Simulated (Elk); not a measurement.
## TaInS2: band-structure calculation (part 2 of 2)

The same run, continued: TaInS2 (P-6m2, 4 atoms in the cell); DFT, PBEsol, all-electron APW+lo, speed of light scaled, Dirac cores, scalar-relativistic bands with second-variational spin-orbit coupling (Elk 11.2.3 (patched build)); R·Gmax 7.5, 9×9×3 k-mesh. The structure derives from a Materials Project entry. It belongs to a series of runs on one base structure; here: speed of light scaled by 0.75.

Geometry of the input (Å; fractional positions):
```
3.3158  0.0000  0.0000
-1.6579  2.8715  0.0000
0.0000  0.0000  8.8304
Ta 0.0000  0.0000  0.5000
In 0.6667  0.3333  0.0000
S  0.6667  0.3333  0.6759
S  0.6667  0.3333  0.3241
```

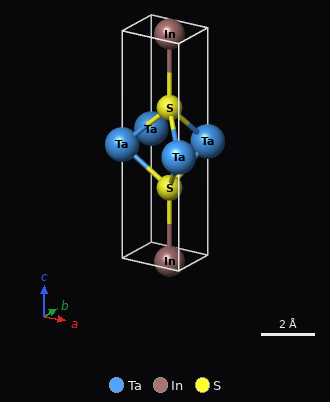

The structure as given in the input (ball-and-stick view of the cell of the calculation, seen slightly off an axis).

## INFO.OUT, continued
```
Charges :
 core                        :    96.00000000
 valence                     :    58.00000000
 interstitial                :    9.077052181
 muffin-tins (core leakage)
  species : 1 (Ta)
   atom 1                    :    70.42846616     (  0.1772730229E-05)
  species : 2 (In)
   atom 1                    :    46.56512300     (  0.4771570772E-03)
  species : 3 (S)
   atom 1                    :    13.96467933     (  0.4004041455E-03)
   atom 2                    :    13.96467933     (  0.4004041455E-03)
 total in muffin-tins        :    144.9229478
 total calculated charge     :    153.9977851
 total charge                :    154.0000000
 error                       :   0.2214898814E-02

Moments :
 interstitial                :   0.6028773096E-19 -0.2378876214E-19 -0.1896498784E-18
 muffin-tins
  species : 1 (Ta)
   atom 1                    :   0.3093242836E-20  0.3903347963E-20 -0.2362850314E-18
  species : 2 (In)
   atom 1                    :  -0.9037093544E-22  0.4929767440E-21 -0.2237779864E-19
  species : 3 (S)
   atom 1                    :   0.1499235838E-19  0.8411292482E-20  0.1272278224E-18
   atom 2                    :   0.1478057216E-19 -0.8778116979E-20  0.1272278224E-18
 total in muffin-tins        :   0.3277580244E-19  0.4029500210E-20 -0.4207185196E-20
 total moment                :   0.9306353340E-19 -0.1975926193E-19 -0.1938570636E-18

RMS change in Kohn-Sham potential (target) :   0.2382271406     (  0.1000000000E-05)
Absolute change in total energy (target)   :   0.1595068003     (  0.1000000000E-04)

[... loops left out ...]

┌──────────────────┐
│ Loop number : 18 │
└──────────────────┘

Energies :
 Fermi                       :     0.26156655161205
 sum of occupied eigenvalues :     -14354.348919216
 electron kinetic            :      28619.066766599
 core electron kinetic       :      27799.266436841
 Coulomb                     :     -51375.616227173
 Coulomb potential           :     -42259.258563333
 nuclear-nuclear             :     -1749.2832805922
 electron-nuclear            :     -57025.028743000
 Hartree                     :      7398.6957964195
 Madelung                    :     -30245.986945506
 xc potential                :     -714.15712245765
 xc effective B-field        :    -0.24663158613758E-07
 external B-field            :      0.0000000000000
 exchange                    :     -534.04611175550
 correlation                 :     -9.3698737795345
 electron entropic           :    -0.54300735347904E-03
 total energy                :     -23299.965989116
 (external B-field energy excluded from total)

Charges :
 core                        :    96.00000000
 valence                     :    58.00000000
 interstitial                :    9.070334500
 muffin-tins (core leakage)
  species : 1 (Ta)
   atom 1                    :    70.75834712     (  0.1542716170E-05)
  species : 2 (In)
   atom 1                    :    46.69667907     (  0.4615323909E-03)
  species : 3 (S)
   atom 1                    :    13.73731966     (  0.3966062637E-03)
   atom 2                    :    13.73731966     (  0.3966062637E-03)
 total in muffin-tins        :    144.9296655
 total calculated charge     :    153.9978893
 total charge                :    154.0000000
 error                       :   0.2110676505E-02

Moments :
 interstitial                :  -0.8497130309E-20 -0.8116112993E-19  0.1096130322E-17
 muffin-tins
  species : 1 (Ta)
   atom 1                    :   0.7969849990E-20 -0.1500232150E-19 -0.5719433473E-18
  species : 2 (In)
   atom 1                    :   0.2338649545E-20  0.3917991300E-20 -0.1804928039E-20
  species : 3 (S)
   atom 1                    :   0.3612163462E-19  0.4583279492E-20 -0.2737966988E-18
   atom 2                    :   0.2203005378E-19 -0.2899061346E-19 -0.2737966988E-18
 total in muffin-tins        :   0.6846018794E-19 -0.3549166417E-19 -0.1121341673E-17
 total moment                :   0.5996305763E-19 -0.1166527941E-18 -0.2521135120E-19

RMS change in Kohn-Sham potential (target) :   0.2275130236E-07 (  0.1000000000E-05)
Absolute change in total energy (target)   :   0.2398082870E-06 (  0.1000000000E-04)

Convergence targets achieved

┌──────────────────┐
│ Loop number : 19 │
└──────────────────┘

Energies :
 Fermi                       :     0.26156654321800
 sum of occupied eigenvalues :     -14354.348921580
 electron kinetic            :      28619.066765505
 core electron kinetic       :      27799.266435512
 Coulomb                     :     -51375.616228028
 Coulomb potential           :     -42259.258563293
 nuclear-nuclear             :     -1749.2832805922
 electron-nuclear            :     -57025.028744747
 Hartree                     :      7398.6957973111
 Madelung                    :     -30245.986946382
 xc potential                :     -714.15712376731
 xc effective B-field        :    -0.24663168201995E-07
 external B-field            :      0.0000000000000
 exchange                    :     -534.04611178322
 correlation                 :     -9.3698737814016
 electron entropic           :    -0.54300736830670E-03
 total energy                :     -23299.965991095
 (external B-field energy excluded from total)

Charges :
 core                        :    96.00000000
 valence                     :    58.00000000
 interstitial                :    9.070334508
 muffin-tins (core leakage)
  species : 1 (Ta)
   atom 1                    :    70.75834712     (  0.1542716767E-05)
  species : 2 (In)
   atom 1                    :    46.69667909     (  0.4615323815E-03)
  species : 3 (S)
   atom 1                    :    13.73731964     (  0.3966062612E-03)
   atom 2                    :    13.73731964     (  0.3966062612E-03)
 total in muffin-tins        :    144.9296655
 total calculated charge     :    153.9978893
 total charge                :    154.0000000
 error                       :   0.2110676584E-02

Moments :
 interstitial                :  -0.7696602640E-19 -0.8715445232E-19  0.4993513098E-18
 muffin-tins
  species : 1 (Ta)
   atom 1                    :   0.1378517447E-19 -0.1183457915E-19 -0.4381742342E-19
  species : 2 (In)
   atom 1                    :   0.1730967894E-20  0.1930028911E-21 -0.9814717006E-19
  species : 3 (S)
   atom 1                    :   0.1468794127E-19 -0.3531574366E-19 -0.1168362337E-18
   atom 2                    :  -0.2324036053E-19 -0.3037800210E-19 -0.1168362337E-18
 total in muffin-tins        :   0.6963723108E-20 -0.7733532201E-19 -0.3756370610E-18
 total moment                :  -0.7000230329E-19 -0.1644897743E-18  0.1237142488E-18

┌──────────────────────────────┐
│ Self-consistent loop stopped │
└──────────────────────────────┘

Warning : core states of species 2 leak from the muffin-tin :   0.4615323815E-03

Warning : core states of species 3 leak from the muffin-tin :   0.3966062612E-03

Wrote STATE.OUT
```

## File EVALCORE.OUT
```
Species :    1 (Ta), atom :    1
 n =  1, l =  0, k =  1 :   -2682.801188
 n =  2, l =  0, k =  1 :   -481.5946585
 n =  2, l =  1, k =  1 :   -458.8533073
 n =  2, l =  1, k =  2 :   -358.9527051
 n =  3, l =  0, k =  1 :   -110.6841570
 n =  3, l =  1, k =  1 :   -101.0419397
 n =  3, l =  1, k =  2 :   -79.30642422
 n =  3, l =  2, k =  2 :   -64.74515321
 n =  3, l =  2, k =  3 :   -60.83242962
 n =  4, l =  0, k =  1 :   -22.91520116
 n =  4, l =  1, k =  1 :   -18.98602802
 n =  4, l =  1, k =  2 :   -13.88860208
 n =  4, l =  2, k =  2 :   -8.094468174
 n =  4, l =  2, k =  3 :   -7.327874129

Species :    2 (In), atom :    1
 n =  1, l =  0, k =  1 :   -1048.807354
 n =  2, l =  0, k =  1 :   -159.6028013
 n =  2, l =  1, k =  1 :   -148.6342032
 n =  2, l =  1, k =  2 :   -133.9168036
 n =  3, l =  0, k =  1 :   -30.04409176
 n =  3, l =  1, k =  1 :   -25.67572197
 n =  3, l =  1, k =  2 :   -23.00043441
 n =  3, l =  2, k =  2 :   -15.58011007
 n =  3, l =  2, k =  3 :   -15.07187483
 n =  4, l =  0, k =  1 :   -4.265096112

Species :    3 (S), atom :    1
 n =  1, l =  0, k =  1 :   -88.00892029
 n =  2, l =  0, k =  1 :   -7.322772015
 n =  2, l =  1, k =  1 :   -5.322361894
 n =  2, l =  1, k =  2 :   -5.239654196

Species :    3 (S), atom :    2
 n =  1, l =  0, k =  1 :   -88.00892029
 n =  2, l =  0, k =  1 :   -7.322772015
 n =  2, l =  1, k =  1 :   -5.322361894
 n =  2, l =  1, k =  2 :   -5.239654196
```

## File EFG.OUT
```
(electric field gradient tensor is in Cartesian coordinates)


Species :    1 (Ta), atom :    1

 EFG tensor :
 -0.6055916553      0.2800071017E-12 -0.1395077006E-15
  0.2800071017E-12 -0.6055916553     -0.1147334049E-15
 -0.1395077006E-15 -0.1147334049E-15   1.211183311
 trace :  -0.5107025913E-14
 eigenvalues :
 -0.6055916553     -0.6055916553       1.211183311


Species :    2 (In), atom :    1

 EFG tensor :
  0.2264641024     -0.1106180028E-15  0.8795730334E-17
 -0.1106180028E-15  0.2264641024      0.6478496538E-16
  0.8795730334E-17  0.6478496538E-16 -0.4529282047
 trace :   0.1221245327E-14
 eigenvalues :
 -0.4529282047      0.2264641024      0.2264641024


Species :    3 (S), atom :    1

 EFG tensor :
  0.1769059637E-01  0.8881271437E-13  0.1102063028E-12
  0.8881271437E-13  0.1769059637E-01 -0.1601984440E-12
  0.1102063028E-12 -0.1601984440E-12 -0.3538119274E-01
 trace :  -0.2498001805E-15
 eigenvalues :
 -0.3538119274E-01  0.1769059637E-01  0.1769059637E-01


Species :    3 (S), atom :    2

 EFG tensor :
  0.1769059637E-01  0.2240060073E-12 -0.8503169647E-13
  0.2240060073E-12  0.1769059637E-01  0.2038203935E-12
 -0.8503169647E-13  0.2038203935E-12 -0.3538119274E-01
 trace :    0.000000000
 eigenvalues :
 -0.3538119274E-01  0.1769059637E-01  0.1769059637E-01
```

## File LINENGY.OUT
```
Species : 1 (Ta), atom : 1
 APW functions :
  l = 0, energy derivative = 0 :   0.1500000000
  l = 1, energy derivative = 0 :   0.1500000000
  l = 2, energy derivative = 0 :   0.1500000000
  l = 3, energy derivative = 0 :   0.1500000000
  l = 4, energy derivative = 0 :   0.1500000000
  l = 5, energy derivative = 0 :   0.1500000000
  l = 6, energy derivative = 0 :   0.1500000000
  l = 7, energy derivative = 0 :   0.1500000000
  l = 8, energy derivative = 0 :   0.1500000000
 local-orbital functions :
  l.o. = 1, l = 0, energy derivative = 0 :   0.1500000000
  l.o. = 1, l = 0, energy derivative = 1 :   0.1500000000
  l.o. = 2, l = 1, energy derivative = 0 :   0.1500000000
  l.o. = 2, l = 1, energy derivative = 1 :   0.1500000000
  l.o. = 3, l = 2, energy derivative = 0 :   0.1500000000
  l.o. = 3, l = 2, energy derivative = 1 :   0.1500000000
  l.o. = 4, l = 3, energy derivative = 0 :   0.1500000000
  l.o. = 4, l = 3, energy derivative = 1 :   0.1500000000
  l.o. = 5, l = 3, energy derivative = 0 :   0.1500000000
  l.o. = 5, l = 3, energy derivative = 0 :  -0.2943533670
  l.o. = 6, l = 0, energy derivative = 0 :   0.1500000000
  l.o. = 6, l = 0, energy derivative = 0 :   -2.845068912
  l.o. = 7, l = 1, energy derivative = 0 :   0.1500000000
  l.o. = 7, l = 1, energy derivative = 0 :   -1.095442862
  l.o. = 8, l = 3, energy derivative = 0 :   0.1500000000
  l.o. = 8, l = 3, energy derivative = 1 :   0.1500000000
  l.o. = 8, l = 3, energy derivative = 2 :   0.1500000000

Species : 2 (In), atom : 1
 APW functions :
  l = 0, energy derivative = 0 :   0.1500000000
  l = 1, energy derivative = 0 :   0.1500000000
  l = 2, energy derivative = 0 :   0.1500000000
  l = 3, energy derivative = 0 :   0.1500000000
  l = 4, energy derivative = 0 :   0.1500000000
  l = 5, energy derivative = 0 :   0.1500000000
  l = 6, energy derivative = 0 :   0.1500000000
  l = 7, energy derivative = 0 :   0.1500000000
  l = 8, energy derivative = 0 :   0.1500000000
 local-orbital functions :
  l.o. = 1, l = 0, energy derivative = 0 :   0.1500000000
  l.o. = 1, l = 0, energy derivative = 1 :   0.1500000000
  l.o. = 2, l = 1, energy derivative = 0 :   0.1500000000
  l.o. = 2, l = 1, energy derivative = 1 :   0.1500000000
  l.o. = 3, l = 2, energy derivative = 0 :   0.1500000000
  l.o. = 3, l = 2, energy derivative = 1 :   0.1500000000
  l.o. = 4, l = 1, energy derivative = 0 :   0.1500000000
  l.o. = 4, l = 1, energy derivative = 0 :   -2.498037104
  l.o. = 5, l = 2, energy derivative = 0 :   0.1500000000
  l.o. = 5, l = 2, energy derivative = 0 :  -0.2112219405

Species : 3 (S), atom : 1
 APW functions :
  l = 0, energy derivative = 0 :   0.1500000000
  l = 1, energy derivative = 0 :   0.1500000000
  l = 2, energy derivative = 0 :   0.1500000000
  l = 3, energy derivative = 0 :   0.1500000000
  l = 4, energy derivative = 0 :   0.1500000000
  l = 5, energy derivative = 0 :   0.1500000000
  l = 6, energy derivative = 0 :   0.1500000000
  l = 7, energy derivative = 0 :   0.1500000000
  l = 8, energy derivative = 0 :   0.1500000000
 local-orbital functions :
  l.o. = 1, l = 0, energy derivative = 0 :   0.1500000000
  l.o. = 1, l = 0, energy derivative = 1 :   0.1500000000
  l.o. = 2, l = 1, energy derivative = 0 :   0.1500000000
  l.o. = 2, l = 1, energy derivative = 1 :   0.1500000000
  l.o. = 3, l = 0, energy derivative = 0 :   0.1500000000
  l.o. = 3, l = 0, energy derivative = 0 :   0.1738433551

Species : 3 (S), atom : 2
 APW functions :
  l = 0, energy derivative = 0 :   0.1500000000
  l = 1, energy derivative = 0 :   0.1500000000
  l = 2, energy derivative = 0 :   0.1500000000
  l = 3, energy derivative = 0 :   0.1500000000
  l = 4, energy derivative = 0 :   0.1500000000
  l = 5, energy derivative = 0 :   0.1500000000
  l = 6, energy derivative = 0 :   0.1500000000
  l = 7, energy derivative = 0 :   0.1500000000
  l = 8, energy derivative = 0 :   0.1500000000
 local-orbital functions :
  l.o. = 1, l = 0, energy derivative = 0 :   0.1500000000
  l.o. = 1, l = 0, energy derivative = 1 :   0.1500000000
  l.o. = 2, l = 1, energy derivative = 0 :   0.1500000000
  l.o. = 2, l = 1, energy derivative = 1 :   0.1500000000
  l.o. = 3, l = 0, energy derivative = 0 :   0.1500000000
  l.o. = 3, l = 0, energy derivative = 0 :   0.1738433551
```

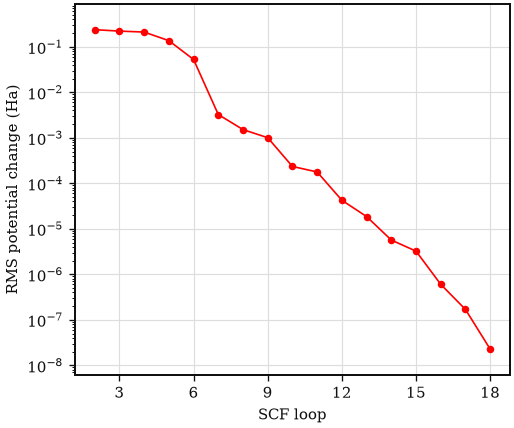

Convergence of the self-consistent field: RMS potential change against the SCF loop. The residual falls at every step.

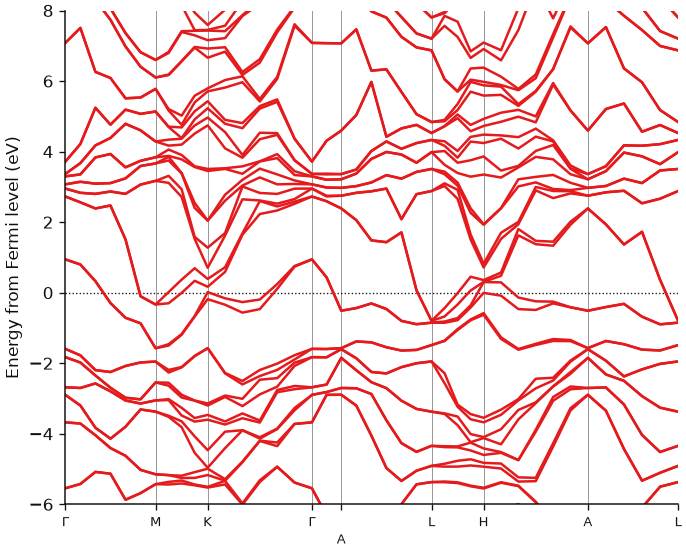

Band structure along Γ–M–K–Γ–A–L–H–A–L, with energies from the Fermi level. Bands cross the Fermi level: a metal at this level of theory.

## Summary

```json
{"quantity": "outcome", "value": "converged"}
{"quantity": "space group (tolerance 0.01 Å)", "value": "P-6m2 (187)"}
{"quantity": "total energy", "value": "−23299.965991 hartree"}
{"quantity": "Fermi energy", "value": "0.261567 hartree"}
{"quantity": "electronic character", "value": "metal"}
{"quantity": "wall time", "value": "11 min"}
{"quantity": "peak memory", "value": "0.17 GiB"}
```

## Remarks

Warnings of the run: spin-orbit splittings by the second variation are low, by 9 per cent in xenon's p shell and 22 in radon's: local-orbitals by j (lorbdm 7 and 8, zora) mend levels alone; core states of species 2 leak from the muffin-tin; core states of species 3 leak from the muffin-tin.

Hardware: one thread of Arm Neoverse N1. The host was shared with other jobs.
